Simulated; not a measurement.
## Geometry relaxation, with input and output: SiC (part 6 of 6)

SiC (20 atoms in the cell); DFT PBE, scalar-relativistic, plane waves, PAW, spin-polarised; cutoff 420 eV, 1×1×7 k-mesh, Gaussian smearing of 0.05 eV, collinear spins. The structure derives from an entry of the Crystallography Open Database. It belongs to a series of runs on one base structure; here: wire along [0 0 1], 20 atoms a period.

Geometry of the input (Å; fractional positions):
```
15.2000  0.0000  0.0000
0.0000  14.7000  0.0000
0.0000  0.0000  5.0740
Si 0.3983  0.3179  0.0046
Si 0.2966  0.5000  0.0046
Si 0.6017  0.3179  0.0046
Si 0.5000  0.5000  0.0046
Si 0.3983  0.6821  0.0046
Si 0.7034  0.5000  0.0046
Si 0.6017  0.6821  0.0046
Si 0.3983  0.4393  0.5046
Si 0.6017  0.4393  0.5046
Si 0.5000  0.6214  0.5046
C  0.3983  0.3179  0.3804
C  0.2966  0.5000  0.3804
C  0.6017  0.3179  0.3804
C  0.5000  0.5000  0.3804
C  0.3983  0.6821  0.3804
C  0.7034  0.5000  0.3804
C  0.6017  0.6821  0.3804
C  0.3983  0.4393  0.8804
C  0.6017  0.4393  0.8804
C  0.5000  0.6214  0.8804
```

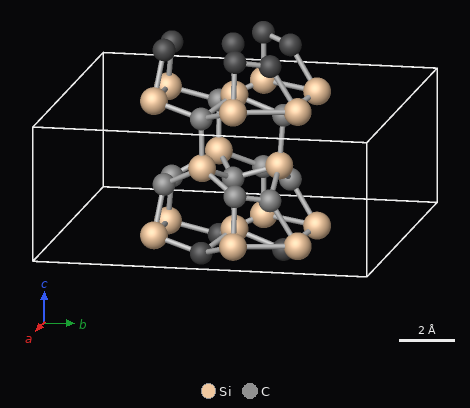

**Figure 1.** The geometry at step 21 of the log (ball-and-stick view of the cell of the calculation, with the vacuum cut short, seen slightly off an axis; neighbours outside the cell are drawn fainter).

**Trajectory as extended XYZ, continued**
```
20
Lattice="15.2000 0.0000 0.0000 0.0000 14.7000 0.0000 0.0000 0.0000 5.0442" Properties=species:S:1:pos:R:3:forces:R:3 step=15 energy=-8848.95201 pressure_GPa=0.01
Si    6.3744    4.6068   -0.0102    0.0015   0.0029  -0.0122
Si    4.6277    7.6677   -0.0109    0.0166   0.0227   0.0071
Si    8.8256    4.6068   -0.0102   -0.0015   0.0029  -0.0122
Si    7.6000    7.3496    0.1613    0.0000   0.0171  -0.0067
Si    5.8396    9.7975   -0.0143   -0.0125   0.0542  -0.0359
Si   10.5724    7.6677   -0.0109   -0.0166   0.0227   0.0071
Si    9.3604    9.7975   -0.0143    0.0125   0.0542  -0.0359
Si    6.1085    6.4864    2.6582    0.0023  -0.0112  -0.0089
Si    9.0915    6.4864    2.6582   -0.0023  -0.0112  -0.0089
Si    7.6000    9.0694    2.6541    0.0000   0.0045  -0.0104
C     6.8980    4.8846    1.8037   -0.0167   0.0073   0.0156
C     5.1146    7.9682    1.8075    0.0040   0.0050   0.0560
C     8.3020    4.8846    1.8037    0.0167   0.0073   0.0156
C     7.6000    7.3464    2.0555    0.0000  -0.0189   0.0050
C     5.8180    9.1825    1.7961   -0.0360  -0.0460  -0.0271
C    10.0854    7.9682    1.8075   -0.0040   0.0050   0.0560
C     9.3820    9.1825    1.7961    0.0360  -0.0460  -0.0271
C     6.0030    6.4256    4.5417   -0.0084  -0.0147   0.0049
C     9.1970    6.4256    4.5417    0.0084  -0.0147   0.0049
C     7.6000    9.1960    4.5378    0.0000  -0.0430   0.0131
20
Lattice="15.2000 0.0000 0.0000 0.0000 14.7000 0.0000 0.0000 0.0000 5.0737" Properties=species:S:1:pos:R:3:forces:R:3 step=16 energy=-8848.97181 pressure_GPa=0.08
Si    6.3781    4.6162   -0.0017   -0.0513  -0.0745  -0.2017
Si    4.7129    7.7151   -0.0104    0.0128   0.1447   0.1183
Si    8.8219    4.6162   -0.0017    0.0513  -0.0745  -0.2017
Si    7.6000    7.3488    0.1680    0.0000   0.1480  -0.1321
Si    5.8594    9.8764    0.0162   -0.0956   0.2300  -0.2415
Si   10.4871    7.7151   -0.0104   -0.0128   0.1447   0.1183
Si    9.3406    9.8764    0.0162    0.0956   0.2300  -0.2415
Si    6.1077    6.4732    2.6768    0.0505  -0.1988  -0.0734
Si    9.0923    6.4732    2.6768   -0.0505  -0.1988  -0.0734
Si    7.6000    9.0452    2.6812    0.0000   0.0123  -0.2146
C     6.8953    4.8699    1.8013    0.0530   0.1485   0.2369
C     5.1138    7.9242    1.8221    0.0126   0.2064   0.2593
C     8.3047    4.8699    1.8013   -0.0530   0.1485   0.2369
C     7.6000    7.3252    2.0635    0.0000  -0.1462   0.0445
C     5.8334    9.1364    1.7826   -0.2863  -0.2595  -0.1319
C    10.0862    7.9242    1.8221   -0.0126   0.2064   0.2593
C     9.3666    9.1364    1.7826    0.2863  -0.2595  -0.1319
C     6.0146    6.4286    4.5581   -0.0263  -0.0814   0.0577
C     9.1854    6.4286    4.5581    0.0263  -0.0814   0.0577
C     7.6000    9.2010    4.5523    0.0000  -0.2449   0.2546
20
Lattice="15.2000 0.0000 0.0000 0.0000 14.7000 0.0000 0.0000 0.0000 5.1132" Properties=species:S:1:pos:R:3:forces:R:3 step=17 energy=-8848.99310 pressure_GPa=0.08
Si    6.3828    4.6268    0.0089   -0.2221  -0.2691  -0.4408
Si    4.8388    7.7873   -0.0064   -0.1009   0.2733   0.5057
Si    8.8172    4.6268    0.0089    0.2221  -0.2691  -0.4408
Si    7.6000    7.3471    0.1745    0.0000   0.2647  -0.3893
Si    5.8883    9.9952    0.0608   -0.1409   0.2425  -0.2607
Si   10.3612    7.7873   -0.0064    0.1009   0.2733   0.5057
Si    9.3117    9.9952    0.0608    0.1409   0.2425  -0.2607
Si    6.1063    6.4520    2.7012    0.1271  -0.4989  -0.1429
Si    9.0937    6.4520    2.7012   -0.1271  -0.4989  -0.1429
Si    7.6000    9.0088    2.7154    0.0000   0.0182  -0.5341
C     6.8918    4.8485    1.7985    0.1306   0.3590   0.5291
C     5.1095    7.8614    1.8442    0.0592   0.6351   0.1616
C     8.3082    4.8485    1.7985   -0.1306   0.3590   0.5291
C     7.6000    7.2924    2.0720    0.0000  -0.1799   0.0776
C     5.8524    9.0692    1.7599   -0.6312  -0.5106  -0.2908
C    10.0905    7.8614    1.8442   -0.0592   0.6351   0.1616
C     9.3476    9.0692    1.7599    0.6312  -0.5106  -0.2908
C     6.0307    6.4323    4.5789    0.0221  -0.0719   0.0953
C     9.1693    6.4323    4.5789   -0.0221  -0.0719   0.0953
C     7.6000    9.2063    4.5712    0.0000  -0.4221   0.5329
20
Lattice="15.2000 0.0000 0.0000 0.0000 14.7000 0.0000 0.0000 0.0000 5.1201" Properties=species:S:1:pos:R:3:forces:R:3 step=18 energy=-8848.88154 pressure_GPa=-0.14 accepted=F
Si    6.3825    4.6118    0.0075   -0.4150  -0.1818  -0.3143
Si    4.9975    7.9002    0.0305   -0.9061   0.1944   0.3743
Si    8.8175    4.6118    0.0075    0.4150  -0.1818  -0.3143
Si    7.6000    7.3372    0.1565    0.0000   0.0345  -0.4710
Si    5.9226   10.1728    0.0992   -0.0348  -0.8208  -0.0267
Si   10.2025    7.9002    0.0305    0.9061   0.1944   0.3743
Si    9.2774   10.1728    0.0992    0.0348  -0.8208  -0.0267
Si    6.0996    6.4140    2.7070    0.1969  -0.4624  -0.0772
Si    9.1004    6.4140    2.7070   -0.1969  -0.4624  -0.0772
Si    7.6000    8.9588    2.6987    0.0000   0.0320  -0.6167
C     6.8889    4.8220    1.8009    0.0764   0.2958   0.4353
C     5.0756    7.7991    1.8802    0.4612   1.4177  -0.4561
C     8.3111    4.8220    1.8009   -0.0764   0.2958   0.4353
C     7.6000    7.2358    2.0564    0.0000   0.2606   0.0586
C     5.8494    8.9894    1.6966   -0.6845  -0.5145   0.3031
C    10.1244    7.7991    1.8802   -0.4612   1.4177  -0.4561
C     9.3506    8.9894    1.6966    0.6845  -0.5145   0.3031
C     6.0387    6.4282    4.5780    0.0999   0.0236   0.1092
C     9.1613    6.4282    4.5780   -0.0999   0.0236   0.1092
C     7.6000    9.1931    4.5613    0.0000  -0.2312   0.3336
20
Lattice="15.2000 0.0000 0.0000 0.0000 14.7000 0.0000 0.0000 0.0000 5.0496" Properties=species:S:1:pos:R:3:forces:R:3 step=19 energy=-8849.28731 pressure_GPa=0.05
Si    6.3644    4.5997    0.0073   -0.1271  -0.0624  -0.0200
Si    4.8599    7.8498    0.0479   -0.1906  -0.1238   0.0588
Si    8.8356    4.5997    0.0073    0.1271  -0.0624  -0.0200
Si    7.6000    7.3300    0.1354    0.0000   0.0251  -0.2274
Si    5.8785   10.0321    0.0022   -0.0491   0.3124  -0.0622
Si   10.3401    7.8498    0.0479    0.1906  -0.1238   0.0588
Si    9.3215   10.0321    0.0022    0.0491   0.3124  -0.0622
Si    6.1020    6.4418    2.6776    0.1046  -0.0990   0.0145
Si    9.0980    6.4418    2.6776   -0.1046  -0.0990   0.0145
Si    7.6000    9.0119    2.6067    0.0000   0.0424  -0.0754
C     6.8944    4.8546    1.8140   -0.1584   0.0536   0.0527
C     5.0526    7.8625    1.8813    0.0806   0.1775   0.1925
C     8.3056    4.8546    1.8140    0.1584   0.0536   0.0527
C     7.6000    7.2900    2.0373    0.0000  -0.1205  -0.0023
C     5.7849    9.0302    1.6772   -0.0572  -0.0969  -0.0770
C    10.1474    7.8625    1.8813   -0.0806   0.1775   0.1925
C     9.4151    9.0302    1.6772    0.0572  -0.0969  -0.0770
C     5.9971    6.4245    4.5498    0.2954   0.0344  -0.0183
C     9.2029    6.4245    4.5498   -0.2954   0.0344  -0.0183
C     7.6000    9.1778    4.4956    0.0000  -0.3385   0.0231
20
Lattice="15.2000 0.0000 0.0000 0.0000 14.7000 0.0000 0.0000 0.0000 5.0321" Properties=species:S:1:pos:R:3:forces:R:3 step=20 energy=-8849.19506 pressure_GPa=-0.08 accepted=F
Si    6.3416    4.5661    0.0487    0.0648   0.0971  -0.0507
Si    4.8558    7.8465    0.0891   -0.0024   0.0000  -0.1243
Si    8.8584    4.5661    0.0487   -0.0648   0.0971  -0.0507
Si    7.6000    7.3746    0.0894    0.0000  -0.6696   0.1930
Si    5.8658   10.0849   -0.0414    0.0666  -0.0958  -0.1545
Si   10.3442    7.8465    0.0891    0.0024   0.0000  -0.1243
Si    9.3342   10.0849   -0.0414   -0.0666  -0.0958  -0.1545
Si    6.1167    6.4028    2.6763    0.1043   0.3918   0.0503
Si    9.0833    6.4028    2.6763   -0.1043   0.3918   0.0503
Si    7.6000    8.9739    2.5516    0.0000   0.2490  -0.2126
C     6.8876    4.7967    1.8546   -0.1016   0.1658  -0.2421
C     5.1267    7.9133    1.9182   -0.3711  -0.2065  -0.1894
C     8.3124    4.7967    1.8546    0.1016   0.1658  -0.2421
C     7.6000    7.2440    1.9898    0.0000   0.3312   0.1359
C     5.8084    9.0836    1.6258    0.1781  -0.3145   0.2776
C    10.0733    7.9133    1.9182    0.3711  -0.2065  -0.1894
C     9.3916    9.0836    1.6258   -0.1781  -0.3145   0.2776
C     6.0320    6.4206    4.5369   -0.2247  -0.0569   0.2952
C     9.1680    6.4206    4.5369    0.2247  -0.0569   0.2952
C     7.6000    9.1784    4.4225    0.0000   0.1275   0.1596
20
Lattice="15.2000 0.0000 0.0000 0.0000 14.7000 0.0000 0.0000 0.0000 5.0313" Properties=species:S:1:pos:R:3:forces:R:3 step=21 energy=-8849.31838 pressure_GPa=0.07
Si    6.3529    4.5875    0.0176   -0.0935  -0.0534   0.0491
Si    4.8568    7.8508    0.0721   -0.1334  -0.0893  -0.0438
Si    8.8471    4.5875    0.0176    0.0935  -0.0534   0.0491
Si    7.6000    7.3309    0.1146    0.0000  -0.0863   0.0098
Si    5.8701   10.0531   -0.0257    0.0503   0.0523  -0.0140
Si   10.3432    7.8508    0.0721    0.1334  -0.0893  -0.0438
Si    9.3299   10.0531   -0.0257   -0.0503   0.0523  -0.0140
Si    6.1112    6.4355    2.6760    0.0093   0.0452   0.0337
Si    9.0888    6.4355    2.6760   -0.0093   0.0452   0.0337
Si    7.6000    9.0051    2.5667    0.0000   0.0773   0.0065
C     6.8921    4.8481    1.8188   -0.2059   0.0183  -0.0449
C     5.0655    7.8782    1.9057   -0.0166   0.0410  -0.0137
C     8.3079    4.8481    1.8188    0.2059   0.0183  -0.0449
C     7.6000    7.2802    2.0168    0.0000   0.0469  -0.0038
C     5.7845    9.0364    1.6476    0.0360  -0.0252   0.0385
C    10.1345    7.8782    1.9057    0.0166   0.0410  -0.0137
C     9.4155    9.0364    1.6476   -0.0360  -0.0252   0.0385
C     6.0106    6.4221    4.5432    0.0496   0.0069  -0.0124
C     9.1894    6.4221    4.5432   -0.0496   0.0069  -0.0124
C     7.6000    9.1606    4.4560    0.0000  -0.0296   0.0026
20
Lattice="15.2000 0.0000 0.0000 0.0000 14.7000 0.0000 0.0000 0.0000 5.0338" Properties=species:S:1:pos:R:3:forces:R:3 step=22 energy=-8849.32410 pressure_GPa=-0.01
Si    6.3335    4.5738    0.0365    0.0577  -0.0053   0.0347
Si    4.8302    7.8335    0.0698    0.0688  -0.0657  -0.0371
Si    8.8665    4.5738    0.0365   -0.0577  -0.0053   0.0347
Si    7.6000    7.3253    0.1206    0.0000  -0.0711  -0.0321
Si    5.8741   10.0370   -0.0422   -0.0095   0.0999   0.0084
Si   10.3698    7.8335    0.0698   -0.0688  -0.0657  -0.0371
Si    9.3259   10.0370   -0.0422    0.0095   0.0999   0.0084
Si    6.1132    6.4539    2.6842   -0.0224  -0.0828   0.0304
Si    9.0868    6.4539    2.6842    0.0224  -0.0828   0.0304
Si    7.6000    9.0265    2.5586    0.0000  -0.0463   0.0490
C     6.8845    4.8656    1.8251    0.1650   0.0280  -0.0679
C     5.0572    7.8816    1.9025    0.1045   0.0722   0.0696
C     8.3155    4.8656    1.8251   -0.1650   0.0280  -0.0679
C     7.6000    7.2982    2.0236    0.0000   0.0279  -0.0564
C     5.7813    9.0358    1.6376   -0.0758  -0.0474  -0.0292
C    10.1428    7.8816    1.9025   -0.1045   0.0722   0.0696
C     9.4187    9.0358    1.6376    0.0758  -0.0474  -0.0292
C     6.0139    6.4175    4.5506   -0.0531   0.0353  -0.0083
C     9.1861    6.4175    4.5506    0.0531   0.0353  -0.0083
C     7.6000    9.1526    4.4507    0.0000   0.0209   0.0380
20
Lattice="15.2000 0.0000 0.0000 0.0000 14.7000 0.0000 0.0000 0.0000 5.0363" Properties=species:S:1:pos:R:3:forces:R:3 step=23 energy=-8849.32903 pressure_GPa=-0.02
Si    6.3364    4.5704    0.0328   -0.0078  -0.0054  -0.0027
Si    4.8378    7.8341    0.0709    0.0198   0.0077   0.0323
Si    8.8636    4.5704    0.0328    0.0078  -0.0054  -0.0027
Si    7.6000    7.3200    0.1173    0.0000  -0.0077   0.0119
Si    5.8734   10.0492   -0.0361    0.0168   0.0037   0.0112
Si   10.3622    7.8341    0.0709   -0.0198   0.0077   0.0323
Si    9.3266   10.0492   -0.0361   -0.0168   0.0037   0.0112
Si    6.1123    6.4462    2.6842    0.0071   0.0180   0.0041
Si    9.0877    6.4462    2.6842   -0.0071   0.0180   0.0041
Si    7.6000    9.0210    2.5656    0.0000  -0.0179   0.0239
C     6.8869    4.8650    1.8160    0.0238   0.0061   0.0018
C     5.0650    7.8857    1.9080    0.0327  -0.0047  -0.0384
C     8.3131    4.8650    1.8160   -0.0238   0.0061   0.0018
C     7.6000    7.2934    2.0212    0.0000   0.0230   0.0149
C     5.7840    9.0401    1.6410   -0.0366  -0.0263  -0.0098
C    10.1350    7.8857    1.9080   -0.0327  -0.0047  -0.0384
C     9.4160    9.0401    1.6410    0.0366  -0.0263  -0.0098
C     6.0109    6.4146    4.5504    0.0056   0.0045  -0.0053
C     9.1891    6.4146    4.5504   -0.0056   0.0045  -0.0053
C     7.6000    9.1551    4.4597    0.0000  -0.0047  -0.0370
20
Lattice="15.2000 0.0000 0.0000 0.0000 14.7000 0.0000 0.0000 0.0000 5.0379" Properties=species:S:1:pos:R:3:forces:R:3 step=24 energy=-8849.32940 pressure_GPa=0.02
Si    6.3354    4.5692    0.0331   -0.0086   0.0050   0.0090
Si    4.8434    7.8360    0.0722   -0.0222   0.0067  -0.0214
Si    8.8646    4.5692    0.0331    0.0086   0.0050   0.0090
Si    7.6000    7.3183    0.1180    0.0000  -0.0041   0.0052
Si    5.8780   10.0519   -0.0339   -0.0107  -0.0056   0.0100
Si   10.3566    7.8360    0.0722    0.0222   0.0067  -0.0214
Si    9.3220   10.0519   -0.0339    0.0107  -0.0056   0.0100
Si    6.1141    6.4470    2.6853   -0.0128  -0.0058   0.0160
Si    9.0859    6.4470    2.6853    0.0128  -0.0058   0.0160
Si    7.6000    9.0210    2.5670    0.0000   0.0111   0.0084
C     6.8874    4.8673    1.8158   -0.0100  -0.0057  -0.0088
C     5.0672    7.8824    1.9065   -0.0039   0.0052   0.0060
C     8.3126    4.8673    1.8158    0.0100  -0.0057  -0.0088
C     7.6000    7.2955    2.0227    0.0000  -0.0039  -0.0105
C     5.7825    9.0379    1.6404    0.0111   0.0074  -0.0004
C    10.1328    7.8824    1.9065    0.0039   0.0052   0.0060
C     9.4175    9.0379    1.6404   -0.0111   0.0074  -0.0004
C     6.0118    6.4143    4.5516    0.0112  -0.0062  -0.0125
C     9.1882    6.4143    4.5516   -0.0112  -0.0062  -0.0125
C     7.6000    9.1530    4.4597    0.0000  -0.0052   0.0009
20
Lattice="15.2000 0.0000 0.0000 0.0000 14.7000 0.0000 0.0000 0.0000 5.0396" Properties=species:S:1:pos:R:3:forces:R:3 step=25 energy=-8849.32945 pressure_GPa=0.00
Si    6.3347    4.5698    0.0337   -0.0019  -0.0014   0.0011
Si    4.8416    7.8358    0.0711   -0.0038   0.0002  -0.0015
Si    8.8653    4.5698    0.0337    0.0019  -0.0014   0.0011
Si    7.6000    7.3182    0.1186    0.0000   0.0016   0.0019
Si    5.8771   10.0514   -0.0328    0.0007   0.0020   0.0017
Si   10.3584    7.8358    0.0711    0.0038   0.0002  -0.0015
Si    9.3229   10.0514   -0.0328   -0.0007   0.0020   0.0017
Si    6.1135    6.4468    2.6864   -0.0033  -0.0020   0.0037
Si    9.0865    6.4468    2.6864    0.0033  -0.0020   0.0037
Si    7.6000    9.0210    2.5690    0.0000   0.0015   0.0033
C     6.8872    4.8673    1.8158    0.0008   0.0008  -0.0021
C     5.0671    7.8827    1.9063   -0.0007  -0.0023   0.0007
C     8.3128    4.8673    1.8158   -0.0008   0.0008  -0.0021
C     7.6000    7.2952    2.0235    0.0000   0.0009  -0.0047
C     5.7830    9.0380    1.6410    0.0004  -0.0005  -0.0013
C    10.1329    7.8827    1.9063    0.0007  -0.0023   0.0007
C     9.4170    9.0380    1.6410   -0.0004  -0.0005  -0.0013
C     6.0120    6.4145    4.5525    0.0012   0.0011  -0.0008
C     9.1880    6.4145    4.5525   -0.0012   0.0011  -0.0008
C     7.6000    9.1529    4.4619    0.0000   0.0001  -0.0033
20
Lattice="15.2000 0.0000 0.0000 0.0000 14.7000 0.0000 0.0000 0.0000 5.0396" Properties=species:S:1:pos:R:3:forces:R:3 step=26 energy=-8849.32717 pressure_GPa=0.00
Si    6.3347    4.5698    0.0337   -0.0019  -0.0014   0.0010
Si    4.8416    7.8358    0.0711   -0.0038   0.0002  -0.0015
Si    8.8653    4.5698    0.0337    0.0019  -0.0014   0.0010
Si    7.6000    7.3182    0.1186    0.0000   0.0017   0.0019
Si    5.8771   10.0514   -0.0328    0.0007   0.0020   0.0016
Si   10.3584    7.8358    0.0711    0.0038   0.0002  -0.0015
Si    9.3229   10.0514   -0.0328   -0.0007   0.0020   0.0016
Si    6.1135    6.4468    2.6864   -0.0032  -0.0020   0.0038
Si    9.0865    6.4468    2.6864    0.0032  -0.0020   0.0038
Si    7.6000    9.0210    2.5690    0.0000   0.0014   0.0033
C     6.8872    4.8673    1.8158    0.0008   0.0008  -0.0022
C     5.0671    7.8827    1.9063   -0.0007  -0.0023   0.0006
C     8.3128    4.8673    1.8158   -0.0008   0.0008  -0.0022
C     7.6000    7.2952    2.0235    0.0000   0.0009  -0.0047
C     5.7830    9.0380    1.6410    0.0004  -0.0006  -0.0013
C    10.1329    7.8827    1.9063    0.0007  -0.0023   0.0006
C     9.4170    9.0380    1.6410   -0.0004  -0.0006  -0.0013
C     6.0120    6.4145    4.5525    0.0013   0.0010  -0.0007
C     9.1880    6.4145    4.5525   -0.0013   0.0010  -0.0007
C     7.6000    9.1529    4.4619    0.0000   0.0001  -0.0033
```

**Summary**

```tsv
quantity	value
outcome	converged
electrons treated	80
free energy	−8849.3272 eV
Fermi energy	−1.785 eV
gap on the k-point mesh	0.10 eV
net moment of the cell	0.00 μB
integrated absolute moment	0.00 μB
final volume	1126.04 Å³
largest force (length of the vector) at the end	0.005 eV/Å
hardware	4 threads of Intel Xeon (Granite Rapids), 192 GiB of memory available, shared host
wall time	9.7 min (CPU time 36 min)
peak memory	2.1 GiB
```

**Notes**

The electronic state found may not be the lowest one. Notes on the run: a screening estimate came out negative during mixing; starting moments were lost or changed; the exchange-correlation potential is rough where the density is thin.
